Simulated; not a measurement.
# LiAlH4: from the listed structure to its properties, part 2 of 4

This session takes LiAlH4 and sets out to find the equilibrium cell and see whether it has a gap, which orbitals make up the states near it and how charge is shared.

DFT PBE+D3(BJ), scalar-relativistic, plane waves, PAW. The steps go on from the part before.

## Step 3: Full relaxation

The input, input.yaml:

```yaml
crystal:
  lattice:
    - [4.8254, 0.0, 0.0]
    - [0.0, 7.804, 0.0]
    - [-2.9924083837, 0.0, 7.30786852]
  atoms:
    - { symbol: Li, position: [0.5601, 0.4657, 0.8236] }
    - { symbol: Li, position: [0.4399, 0.9657, 0.6764] }
    - { symbol: Li, position: [0.4399, 0.5343, 0.1764] }
    - { symbol: Li, position: [0.5601, 0.0343, 0.3236] }
    - { symbol: Al, position: [0.1428, 0.2013, 0.9311] }
    - { symbol: Al, position: [0.8572, 0.7013, 0.5689] }
    - { symbol: Al, position: [0.8572, 0.7987, 0.0689] }
    - { symbol: Al, position: [0.1428, 0.2987, 0.4311] }
    - { symbol: H, position: [0.8024, 0.2644, 0.8689] }
    - { symbol: H, position: [0.1976, 0.7644, 0.6311] }
    - { symbol: H, position: [0.1976, 0.7356, 0.1311] }
    - { symbol: H, position: [0.8024, 0.2356, 0.3689] }
    - { symbol: H, position: [0.3526, 0.3726, 0.9769] }
    - { symbol: H, position: [0.6474, 0.8726, 0.5231] }
    - { symbol: H, position: [0.6474, 0.6274, 0.0231] }
    - { symbol: H, position: [0.3526, 0.1274, 0.4769] }
    - { symbol: H, position: [0.2384, 0.084, 0.1141] }
    - { symbol: H, position: [0.7616, 0.584, 0.3859] }
    - { symbol: H, position: [0.7616, 0.916, 0.8859] }
    - { symbol: H, position: [0.2384, 0.416, 0.6141] }
    - { symbol: H, position: [0.1902, 0.0933, 0.771] }
    - { symbol: H, position: [0.8098, 0.5933, 0.729] }
    - { symbol: H, position: [0.8098, 0.9067, 0.229] }
    - { symbol: H, position: [0.1902, 0.4067, 0.271] }
basis:
  ecutwfc: 420
kpoints:
  mp_grid: { grid: [6, 4, 4] }
hamiltonian:
  xc: pbe
  dispersion: d3bj
scf:
  occupations: { method: gaussian, width: 0.02 }
output:
  forces: true
  stress: true
  eigenvalues: true
  write_density: true
  write_potential: true
  elf: true
  volumetric_format: npy
relax:
  adjacent_minimum: "off"
  f_tol: 0.005
  max_steps: 80
  cell: { stress_tol: 0.05 }
```

Command:

```sh
dft run input.yaml --threads 4 --pin off --max-ram 10240MiB --backend cpu --events-out ev --progress --plain --runs-dir out
```

The log of the run:

```text
Warning: RAYON_NUM_THREADS=4 ignored (pool sized by the plan → 4); use --threads N
[... 10 set-up lines as earlier in the session ...]
Crystal: 24 atoms, lattice volume = 275.195 Å³
Basis set: ecut = 420 eV, 5365 PW (Γ), exchange–correlation on 72×108×108 points (8 copies of the dense FFT grid, shifted against one another)
Bands: 44, of which v1, the nominal top of the filled ones, is band 20 counted from 1 (19 counted from 0)
[... 2 set-up lines as earlier in the session ...]
k-points: 42 of 96
[... 10 set-up lines as earlier in the session ...]
SCF iter   1: F=—  HF=-3228.286724 eV  |F-HF|=—  |Δ(HF+E_count)|=         —  Δρ=1.15e-3  dr2=6.64e-3  ethr=1.77e-3  ⟨swp⟩=6.7  Hψ=9960  notcnv=0  defer=291
preconditioner: auto → Resta (q_TF=auto, 1.978 Å⁻¹)  ε∞=2.6  [insulator: Δε(μ)=4.715 eV  Ē_g=10.006 eV  σ=0.020 eV  W_gap=1.00  n_scr=40 (ndim 8)  ℏωp=12.7 eV  f_vac=0.000  D(μ)=0.00/eV (n_scr^D=0)  ε∞_Penn≈2.6]
SCF iter   2: F=—  HF=-3228.288225 eV  |F-HF|=—  |Δ(HF+E_count)|=   1.50e-3  Δρ=5.93e-4  dr2=1.59e-3  ethr=1.66e-5  ⟨swp⟩=2.9  Hψ=2965  notcnv=0  defer=726
SCF iter   3: F=—  HF=-3228.289433 eV  |F-HF|=—  |Δ(HF+E_count)|=   1.21e-3  Δρ=1.45e-4  dr2=7.63e-5  ethr=3.98e-6  ⟨swp⟩=2.0  Hψ=2076  notcnv=0  defer=726
SCF iter   4: F=—  HF=-3228.289598 eV  |F-HF|=—  |Δ(HF+E_count)|=   1.65e-4  Δρ=4.02e-5  dr2=6.10e-6  ethr=1.91e-7  ⟨swp⟩=2.0  Hψ=1792  notcnv=0  defer=726
SCF iter   5: F=—  HF=-3228.289614 eV  |F-HF|=—  |Δ(HF+E_count)|=   1.60e-5  Δρ=6.64e-6  dr2=2.16e-7  ethr=1.53e-8  ⟨swp⟩=2.0  Hψ=1793  notcnv=0  defer=726
SCF iter   6: F=-3228.289614 eV  HF=-3228.289614 eV  |F-HF|=1.39e-8  |Δ(HF+E_count)|=   4.04e-7  Δρ=1.55e-6  dr2=1.04e-8  ethr=2.50e-10  ⟨swp⟩=16.9  Hψ=13775  notcnv=0
SCF 1 converged in 6 iterations: F = -3228.289614 eV  dr2 = 1.04e-8
relax step   1: F+E_penalty+E_count = -3228.28961422 eV  Δ(F+E_penalty+E_count) = +0.000e0 eV  max|allowed force component| = 2.581e-1 eV/Å  Δτ_max = 0.0000 Å  P = -0.578 GPa  Ω = 275.195 Å³  (6 SCF iters, dr2 threshold 1.00e-7 eV, accepted)
[... from here on, the SCF cycles and remarks between the steps are left out ...]
relax step   2: F+E_penalty+E_count = -3228.45276615 eV  Δ(F+E_penalty+E_count) = -1.632e-1 eV  max|allowed force component| = 4.476e-2 eV/Å  Δτ_max = 0.1493 Å  P = -0.166 GPa  Ω = 254.769 Å³  energy of the carried Pulay correction = +1.716e-2 eV  (5 SCF iters, dr2 threshold 2.40e-6 eV, accepted)
relax step   3: F+E_penalty+E_count = -3228.46327982 eV  Δ(F+E_penalty+E_count) = -1.051e-2 eV  max|allowed force component| = 3.915e-2 eV/Å  Δτ_max = 0.0374 Å  P = +0.067 GPa  Ω = 250.450 Å³  energy of the carried Pulay correction = +2.095e-2 eV  (5 SCF iters, dr2 threshold 2.60e-7 eV, accepted)
relax step   4: F+E_penalty+E_count = -3228.46975692 eV  Δ(F+E_penalty+E_count) = -6.477e-3 eV  max|allowed force component| = 2.693e-2 eV/Å  Δτ_max = 0.0655 Å  P = +0.078 GPa  Ω = 249.093 Å³  energy of the carried Pulay correction = +2.216e-2 eV  (5 SCF iters, dr2 threshold 9.58e-8 eV, accepted)
relax step   5: F+E_penalty+E_count = -3228.47003689 eV  Δ(F+E_penalty+E_count) = -2.800e-4 eV  max|allowed force component| = 3.249e-2 eV/Å  Δτ_max = 0.0158 Å  P = -0.031 GPa  Ω = 249.407 Å³  energy of the carried Pulay correction = +2.188e-2 eV  (5 SCF iters, dr2 threshold 5.82e-8 eV, accepted)
relax step   6: F+E_penalty+E_count = -3228.47095415 eV  Δ(F+E_penalty+E_count) = -9.173e-4 eV  max|allowed force component| = 4.308e-3 eV/Å  Δτ_max = 0.0065 Å  P = +0.001 GPa  Ω = 249.110 Å³  energy of the carried Pulay correction = +2.215e-2 eV  (5 SCF iters, dr2 threshold 6.60e-8 eV, accepted)
relax step   7: F+E_penalty+E_count = -3228.45403724 eV  Δ(F+E_penalty+E_count) = +1.692e-2 eV  max|allowed force component| = 4.300e-3 eV/Å  Δτ_max = 0.0000 Å  P = -0.062 GPa  Ω = 249.110 Å³  stress off target by 7.11e-2 GPa  SCF on the basis re-selected at this cell (its energy is not comparable with the rows above)  (5 SCF iters)
relax step   8: F+E_penalty+E_count = -3228.45544805 eV  Δ(F+E_penalty+E_count) = -1.411e-3 eV  max|allowed force component| = 3.435e-3 eV/Å  Δτ_max = 0.0140 Å  P = +0.003 GPa  Ω = 248.086 Å³  energy of the carried Pulay correction = +9.253e-4 eV  (5 SCF iters, dr2 threshold 1.27e-8 eV, accepted)
relax step   9: F+E_penalty+E_count = -3228.45707335 eV  Δ(F+E_penalty+E_count) = -1.625e-3 eV  max|allowed force component| = 5.493e-3 eV/Å  Δτ_max = 0.0280 Å  P = +0.043 GPa  Ω = 246.761 Å³  energy of the carried Pulay correction = +2.117e-3 eV  (7 SCF iters, accepted)
relax step  10: F+E_penalty+E_count = -3228.45883079 eV  Δ(F+E_penalty+E_count) = -1.757e-3 eV  max|allowed force component| = 1.255e-2 eV/Å  Δτ_max = 0.0367 Å  P = +0.049 GPa  Ω = 245.399 Å³  energy of the carried Pulay correction = +3.337e-3 eV  (6 SCF iters, dr2 threshold 9.97e-9 eV, accepted)
relax step  11: F+E_penalty+E_count = -3228.45144118 eV  Δ(F+E_penalty+E_count) = +7.390e-3 eV  max|allowed force component| = 1.535e-1 eV/Å  Δτ_max = 0.1818 Å  P = -0.292 GPa  Ω = 239.272 Å³  energy of the carried Pulay correction = +8.703e-3 eV  (7 SCF iters, dr2 threshold 2.39e-8 eV, rejected (line search))
relax step  12: F+E_penalty+E_count = -3228.45991926 eV  Δ(F+E_penalty+E_count) = -1.088e-3 eV  max|allowed force component| = 1.118e-2 eV/Å  Δτ_max = 0.0233 Å  P = +0.033 GPa  Ω = 245.075 Å³  energy of the carried Pulay correction = +3.628e-3 eV  (8 SCF iters, accepted)
relax step  13: F+E_penalty+E_count = -3228.46469073 eV  Δ(F+E_penalty+E_count) = -4.771e-3 eV  max|allowed force component| = 2.824e-2 eV/Å  Δτ_max = 0.0971 Å  P = -0.094 GPa  Ω = 244.583 Å³  energy of the carried Pulay correction = +4.074e-3 eV  (6 SCF iters, dr2 threshold 1.87e-8 eV, accepted)
relax step  14: F+E_penalty+E_count = -3228.47787228 eV  Δ(F+E_penalty+E_count) = -1.318e-2 eV  max|allowed force component| = 9.989e-2 eV/Å  Δτ_max = 0.1455 Å  P = -0.318 GPa  Ω = 240.907 Å³  energy of the carried Pulay correction = +7.282e-3 eV  (6 SCF iters, dr2 threshold 7.33e-8 eV, accepted)
relax step  15: F+E_penalty+E_count = -3228.33391819 eV  Δ(F+E_penalty+E_count) = +1.440e-1 eV  max|allowed force component| = 3.509e-1 eV/Å  Δτ_max = 0.1952 Å  P = -1.786 GPa  Ω = 240.290 Å³  energy of the carried Pulay correction = +7.848e-3 eV  (6 SCF iters, dr2 threshold 8.52e-7 eV, rejected (line search))
relax step  16: F+E_penalty+E_count = -3228.50171669 eV  Δ(F+E_penalty+E_count) = -2.384e-2 eV  max|allowed force component| = 4.357e-2 eV/Å  Δτ_max = 0.0976 Å  P = -0.140 GPa  Ω = 239.612 Å³  energy of the carried Pulay correction = +8.389e-3 eV  (8 SCF iters, accepted)
relax step  17: F+E_penalty+E_count = -3228.51667036 eV  Δ(F+E_penalty+E_count) = -1.495e-2 eV  max|allowed force component| = 5.337e-2 eV/Å  Δτ_max = 0.0954 Å  P = -0.114 GPa  Ω = 238.040 Å³  energy of the carried Pulay correction = +9.722e-3 eV  (5 SCF iters, dr2 threshold 1.35e-7 eV, accepted)
relax step  18: F+E_penalty+E_count = -3228.52483360 eV  Δ(F+E_penalty+E_count) = -8.163e-3 eV  max|allowed force component| = 9.765e-2 eV/Å  Δτ_max = 0.1460 Å  P = -0.282 GPa  Ω = 235.516 Å³  energy of the carried Pulay correction = +1.184e-2 eV  (6 SCF iters, dr2 threshold 1.78e-7 eV, accepted)
relax step  19: F+E_penalty+E_count = -3228.52920722 eV  Δ(F+E_penalty+E_count) = -4.374e-3 eV  max|allowed force component| = 2.988e-2 eV/Å  Δτ_max = 0.0445 Å  P = +0.007 GPa  Ω = 235.987 Å³  energy of the carried Pulay correction = +1.144e-2 eV  (5 SCF iters, dr2 threshold 6.80e-7 eV, accepted)
relax step  20: F+E_penalty+E_count = -3228.53109170 eV  Δ(F+E_penalty+E_count) = -1.884e-3 eV  max|allowed force component| = 1.724e-2 eV/Å  Δτ_max = 0.0181 Å  P = +0.028 GPa  Ω = 235.380 Å³  energy of the carried Pulay correction = +1.195e-2 eV  (5 SCF iters, dr2 threshold 5.58e-8 eV, accepted)
relax step  21: F+E_penalty+E_count = -3228.53277630 eV  Δ(F+E_penalty+E_count) = -1.685e-3 eV  max|allowed force component| = 3.234e-3 eV/Å  Δτ_max = 0.0165 Å  P = -0.005 GPa  Ω = 234.798 Å³  energy of the carried Pulay correction = +1.244e-2 eV  (5 SCF iters, dr2 threshold 1.86e-8 eV, accepted)
relax step  22: F+E_penalty+E_count = -3228.53333855 eV  Δ(F+E_penalty+E_count) = -5.622e-4 eV  max|allowed force component| = 7.659e-3 eV/Å  Δτ_max = 0.0124 Å  P = -0.018 GPa  Ω = 234.272 Å³  energy of the carried Pulay correction = +1.287e-2 eV  (6 SCF iters, accepted)
relax step  23: F+E_penalty+E_count = -3228.53376989 eV  Δ(F+E_penalty+E_count) = -4.313e-4 eV  max|allowed force component| = 1.190e-2 eV/Å  Δτ_max = 0.0022 Å  P = +0.086 GPa  Ω = 233.582 Å³  energy of the carried Pulay correction = +1.344e-2 eV  (5 SCF iters, dr2 threshold 3.67e-9 eV, rejected (line search))
relax step  24: F+E_penalty+E_count = -3228.53341449 eV  Δ(F+E_penalty+E_count) = -7.594e-5 eV  max|allowed force component| = 1.810e-3 eV/Å  Δτ_max = 0.0026 Å  P = -0.001 GPa  Ω = 234.238 Å³  energy of the carried Pulay correction = +1.290e-2 eV  (6 SCF iters, accepted)
relax step  25: F+E_penalty+E_count = -3228.52567627 eV  Δ(F+E_penalty+E_count) = +7.738e-3 eV  max|allowed force component| = 1.781e-3 eV/Å  Δτ_max = 0.0000 Å  P = -0.015 GPa  Ω = 234.238 Å³  stress off target by 6.68e-2 GPa  SCF on the basis re-selected at this cell (its energy is not comparable with the rows above)  (5 SCF iters)
relax step  26: F+E_penalty+E_count = -3228.52615223 eV  Δ(F+E_penalty+E_count) = -4.760e-4 eV  max|allowed force component| = 8.861e-4 eV/Å  Δτ_max = 0.0050 Å  P = +0.003 GPa  Ω = 233.885 Å³  energy of the carried Pulay correction = +3.320e-4 eV  (5 SCF iters, dr2 threshold 1.12e-8 eV, accepted)
relax step  27: F+E_penalty+E_count = -3228.52580792 eV  Δ(F+E_penalty+E_count) = +3.443e-4 eV  max|allowed force component| = 8.913e-4 eV/Å  Δτ_max = 0.0000 Å  P = +0.003 GPa  Ω = 233.885 Å³  stress off target by 1.63e-2 GPa  SCF on the basis re-selected at this cell (its energy is not comparable with the rows above)  (4 SCF iters)
basis re-selected at this cell: Δ(F+E_penalty+E_count) = +3.443e-4 eV, ΔP = -0.001 GPa vs the last step (what re-selecting the basis moved, of the pressure what is left beyond the Pulay correction that the steps carried, after the strain that the cell walked since its last selection, with what the two solves' SCF thresholds leave and, on support functions, any second-order correction that the steps lacked; it is no measure of the basis error at this ecutwfc). This SCF's stress stands 1.63e-2 GPa from its target on what of the cell is left free (relax.cell.stress_tol is 5.00e-2 GPa) and its largest allowed force component is 8.91e-4 eV/Å (relax.f_tol is 5.00e-3 eV/Å): within both
SCF converged after 4 iterations
Free energy (F): -3228.525808 eV
Harris-Foulkes:  -3228.525808 eV  (|F-HF|=9.73e-11)
Internal energy: -3228.525808 eV  (E = F + TS)
E sigma→0 (E₀):  -3228.525808 eV
Fermi energy:    2.154829 eV
--- Per-component energies (eV) ---
  E_band       = -439.024545
  E_kinetic    = 402.347568
  E_local      = -804.522174  (includes V_loc(G=0)·N_el)
  E_nonlocal   = -66.179732
  E_hartree    = 232.601889
  E_xc         = -347.479391
  E_vxc        = -358.694103  (∫ρ·V_xc dr)
  E_paw        = -1963.082776  (= ΣΔE_a)
  E_vpaw       = -77.159555  (= ΣTr[D̂ρ^β])
  E_aug_tail   = -0.020314  (compensation charges beyond the density's cutoff)
  E_ewald      = -679.655616
  E_disp       = -2.535263  (pairwise vdW)
  E_smearing   = -0.000000  (= −TS)
  E_closure    = -0.000000  (closes the sum)
  Σ components = -3228.525808   (vs F -3228.525808, Δ=0.00e0)
--- Forces (eV/Å), atoms counted from 1 ---
  atom   1  Li     0.00060736     0.00024813     0.00004181
  atom   2  Li    -0.00060736     0.00024813    -0.00004181
  atom   3  Li    -0.00060736    -0.00024813    -0.00004181
  atom   4  Li     0.00060736    -0.00024813     0.00004181
  atom   5  Al    -0.00067647     0.00067767    -0.00086361
  atom   6  Al     0.00067647     0.00067767     0.00086361
  atom   7  Al     0.00067647    -0.00067767     0.00086361
  atom   8  Al    -0.00067647    -0.00067767    -0.00086361
  atom   9  H      0.00040334    -0.00031762     0.00017046
  atom  10  H     -0.00040334    -0.00031762    -0.00017046
  atom  11  H     -0.00040334     0.00031762    -0.00017046
  atom  12  H      0.00040334     0.00031762     0.00017046
  atom  13  H     -0.00047408     0.00002845    -0.00044397
  atom  14  H      0.00047408     0.00002845     0.00044397
  atom  15  H      0.00047408    -0.00002845     0.00044397
  atom  16  H     -0.00047408    -0.00002845    -0.00044397
  atom  17  H     -0.00089134    -0.00014686     0.00084389
  atom  18  H      0.00089134    -0.00014686    -0.00084389
  atom  19  H      0.00089134     0.00014686    -0.00084389
  atom  20  H     -0.00089134     0.00014686     0.00084389
  atom  21  H      0.00069196    -0.00028179    -0.00087421
  atom  22  H     -0.00069196    -0.00028179     0.00087421
  atom  23  H     -0.00069196     0.00028179     0.00087421
  atom  24  H      0.00069196     0.00028179    -0.00087421
  max |Σ_I F_I| component: 1.84e-18 eV/Å
--- Stress (GPa, compression-positive) ---
        0.003826       0.000000      -0.003854
        0.000000      -0.011011      -0.000000
       -0.003886      -0.000000       0.015101
  P = ⅓ Tr σ = 0.0026 GPa (0.026 kbar)
--- Band table (eV; the first three rows and the last of 42) ---
  k-point 0: bands = ["-44.1289", "-44.1277", "-44.1254", "-44.1243", "-7.0128", "-5.4196", "-4.9245", "-4.6507", "-3.6091", "-2.6033", "-2.5468", "-2.4206", "-2.0412", "-1.9780", "-1.6954", "-0.9812", "-0.7691", "-0.5698", "-0.4469", "0.0625", "4.5882", "4.8809", "5.4189", "5.4806", "5.7402", "6.0457", "6.1670", "6.3743", "6.4083", "6.5704", "7.2662", "7.3554", "7.5672", "7.8906", "8.0477", "8.3058", "8.4204", "9.2130", "9.4254", "9.4704", "9.8794", "10.0555", "10.6389", "10.6653"]
[... 3 lines left out ...]
--- Relaxed structure (24 steps of the walk, 21 accepted, 3 SCFs on fresh bases) ---
  F+E_penalty+E_count = -3228.52580792 eV   max|allowed force component| = 8.913e-4 eV/Å   (the final SCF, on the basis selected at the relaxed cell)
  cell:  # Å, volume = 233.8853 Å³
    - [4.66928461753096, 6.264161986369743e-17, -0.02920089796808347]
    - [1.0130874153775743e-16, 6.891491978722364, -2.0261748307551496e-16]
    - [-2.9398190322870192, -2.285826568027768e-16, 7.286792400872055]
  atoms:
    - { symbol: Li, position: [0.49998978231684704, 0.48928530845910817, 0.8050123650252762] }
    - { symbol: Li, position: [0.5000102176831533, 0.9892853084591078, 0.6949876349747237] }
    - { symbol: Li, position: [0.5000102176831533, 0.5107146915408917, 0.19498763497472396] }
    - { symbol: Li, position: [0.49998978231684693, 0.010714691540891792, 0.30501236502527607] }
    - { symbol: Al, position: [0.09835746819256547, 0.1964808789340057, 0.9195241213864357] }
    - { symbol: Al, position: [0.9016425318074348, 0.6964808789340056, 0.5804758786135644] }
    - { symbol: Al, position: [0.9016425318074346, 0.8035191210659939, 0.08047587861356442] }
    - { symbol: Al, position: [0.09835746819256538, 0.30351912106599427, 0.41952412138643547] }
    - { symbol: H, position: [0.7321760225820976, 0.23526661278753236, 0.7978234448375688] }
    - { symbol: H, position: [0.26782397741790254, 0.7352666127875322, 0.702176555162431] }
    - { symbol: H, position: [0.26782397741790265, 0.7647333872124674, 0.20217655516243133] }
    - { symbol: H, position: [0.7321760225820974, 0.2647333872124675, 0.29782344483756873] }
    - { symbol: H, position: [0.2667318381955471, 0.41216255145713604, 0.9582901211088332] }
    - { symbol: H, position: [0.733268161804453, 0.912162551457136, 0.5417098788911668] }
    - { symbol: H, position: [0.7332681618044529, 0.5878374485428634, 0.04170987889116691] }
    - { symbol: H, position: [0.266731838195547, 0.08783744854286381, 0.45829012110883316] }
    - { symbol: H, position: [0.14215384477352588, 0.11762329069609502, 0.12449963455220078] }
    - { symbol: H, position: [0.857846155226474, 0.6176232906960947, 0.37550036544779936] }
    - { symbol: H, position: [0.8578461552264742, 0.8823767093039048, 0.8755003654477992] }
    - { symbol: H, position: [0.14215384477352588, 0.38237670930390494, 0.6244996345522006] }
    - { symbol: H, position: [0.27747362272639686, 0.06146456315670101, 0.8280265792461253] }
    - { symbol: H, position: [0.7225263772736034, 0.561464563156701, 0.6719734207538748] }
    - { symbol: H, position: [0.7225263772736029, 0.9385354368432985, 0.17197342075387462] }
    - { symbol: H, position: [0.2774736227263969, 0.4385354368432987, 0.3280265792461255] }
```

Wall time 76 s (4 threads of AMD EPYC 9R45 (Zen 5), shared host); peak memory 0.95 GiB.

The steps of the relaxation:

| step | energy from step 1 (eV/cell) | largest force component (eV/Å) | pressure (GPa) | volume (Å³) |
| --- | --- | --- | --- | --- |
| 1 | 0.0000 | 0.2581 | -0.58 | 275.20 |
| 2 | -0.1632 | 0.0448 | -0.17 | 254.77 |
| 3 | -0.1737 | 0.0392 | 0.07 | 250.45 |
| 4 | -0.1801 | 0.0269 | 0.08 | 249.09 |
| 5 | -0.1804 | 0.0325 | -0.03 | 249.41 |
| 6 | -0.1813 | 0.0043 | 0.00 | 249.11 |
| 7 | -0.1644 | 0.0043 | -0.06 | 249.11 |
| 8 | -0.1658 | 0.0034 | 0.00 | 248.09 |
| 9 | -0.1675 | 0.0055 | 0.04 | 246.76 |
| 10 | -0.1692 | 0.0125 | 0.05 | 245.40 |
| 11 | -0.1618 | 0.1535 | -0.29 | 239.27 |
| 12 | -0.1703 | 0.0112 | 0.03 | 245.08 |
| 13 | -0.1751 | 0.0282 | -0.09 | 244.58 |
| 14 | -0.1883 | 0.0999 | -0.32 | 240.91 |
| 15 | -0.0443 | 0.3509 | -1.79 | 240.29 |
| 16 | -0.2121 | 0.0436 | -0.14 | 239.61 |
| 17 | -0.2271 | 0.0534 | -0.11 | 238.04 |
| 18 | -0.2352 | 0.0976 | -0.28 | 235.52 |
| 19 | -0.2396 | 0.0299 | 0.01 | 235.99 |
| 20 | -0.2415 | 0.0172 | 0.03 | 235.38 |
| 21 | -0.2432 | 0.0032 | 0.00 | 234.80 |
| 22 | -0.2437 | 0.0077 | -0.02 | 234.27 |
| 23 | -0.2442 | 0.0119 | 0.09 | 233.58 |
| 24 | -0.2438 | 0.0018 | 0.00 | 234.24 |
| 25 | -0.2361 | 0.0018 | -0.02 | 234.24 |
| 26 | -0.2365 | 0.0009 | 0.00 | 233.89 |
| 27 | -0.2362 | 0.0009 | 0.00 | 233.89 |

Step 1 is the start. Steps 7, 25, 27 each repeat the geometry before them on a plane-wave basis chosen anew, so the energy can jump there without any move. Steps 11, 15, 23 were tried and not accepted.

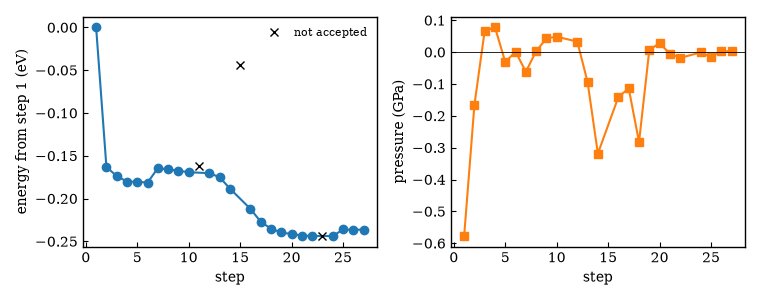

Energy and pressure along the relaxation.

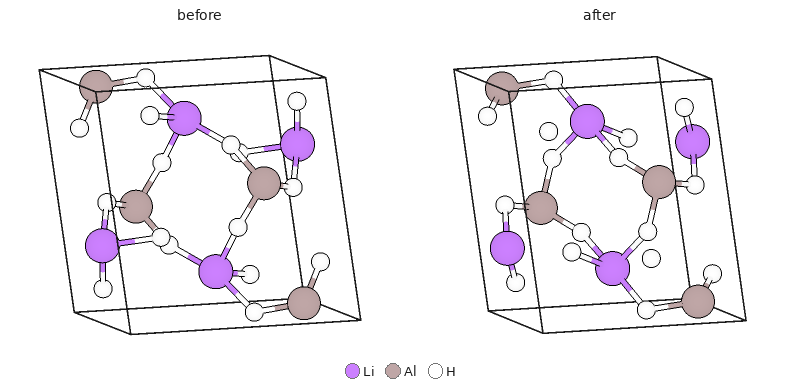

The structure before (left) and after (right) the relaxation, drawn at the same scale.

|  | before | after | change |
| --- | --- | --- | --- |
| a (Å) | 4.825 | 4.669 | -3.2 % |
| b (Å) | 7.804 | 6.891 | -11.7 % |
| c (Å) | 7.897 | 7.857 | -0.5 % |
| β (°) | 112.27 | 112.33 | +0.1 % |
| volume (Å³/atom) | 11.47 | 9.75 | -15.0 % |
| shortest distance (Å) | 1.603 | 1.593 | -0.6 % |
| space group (0.01 Å) | P2_1/c | P2_1/c | same |

The run keeps the 4 symmetry operations of the start, so it could not have lowered the symmetry.

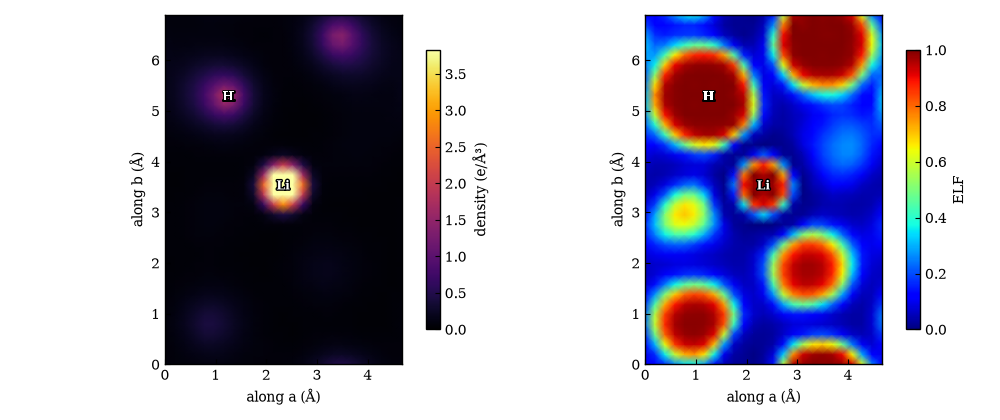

Density (left) and ELF (right) in a lattice plane of the grid's cell (edges 4.67 and 6.89 Å, at 0.195 of the third edge), which holds Li and H. Only atoms in the plane are labelled; the density scale stops at 3.83 e/Å³. Both are smooth fields of the valence electrons: close to the nuclei they are not physical.

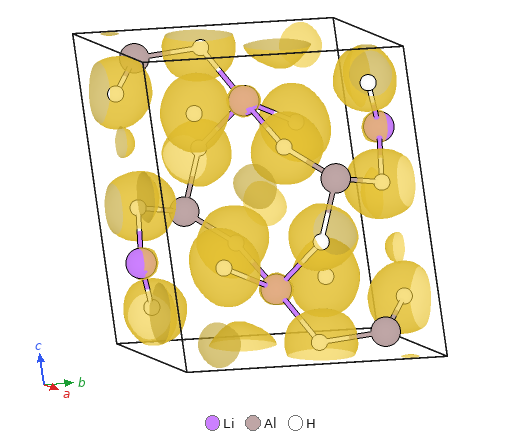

Surface of ELF = 0.85, drawn in one cell.

The highest ELF values outside the cores: 1.00 at H; 1.00 on the Al–H line, 0.8 Å from Al.

[end of part 2 of 4]
